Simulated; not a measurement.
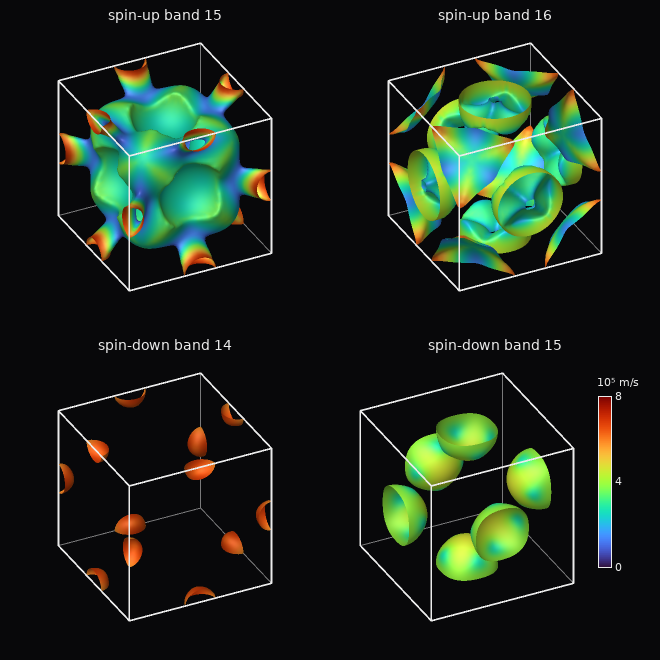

Fermi surface of VFe (space group Pm-3m, No. 221) (the four sheets of greatest area among seven bands), coloured by the Fermi speed.

Theory: DFT PBE, scalar-relativistic, plane waves, PAW; levels and slopes on a dense k mesh at the converged density. Collinear spin polarisation. k mesh for the levels: 34×34×34. Cell and positions as given, without relaxation (residual pressure −5 GPa).

How fast are the electrons on each sheet?

Spin-up band 15: 1.3 to 6.4 × 10⁵ m/s over most of the sheet, 2.7 × 10⁵ m/s on average over states. Spin-up band 16: 1.7 to 5.3 × 10⁵ m/s over most of the sheet, 3.0 × 10⁵ m/s on average over states. Spin-down band 14: 5.9 to 6.8 × 10⁵ m/s over most of the sheet, 6.4 × 10⁵ m/s on average over states. Spin-down band 15: 2.9 to 4.6 × 10⁵ m/s over most of the sheet, 3.8 × 10⁵ m/s on average over states.

Which of these bands adds most to the density of states at the Fermi level?

Spin-up band 15, with 1.2 of 2.4 states/eV per cell.

The run ends with a net moment of 0.8 μB a cell, the order reached from its starting moments, not necessarily the lowest.

The run behind this (2 atoms in its input) needed 73 s (wall time) on one thread of AMD EPYC 7R43 (Zen 3), with a peak memory of 0.81 GiB. The command was `dft run input.yaml --threads 1 --pin off --max-ram 3072MiB --backend cpu --events-out ev --progress --plain --runs-dir out`. The host was shared, so the time is rough. The program was a development build.
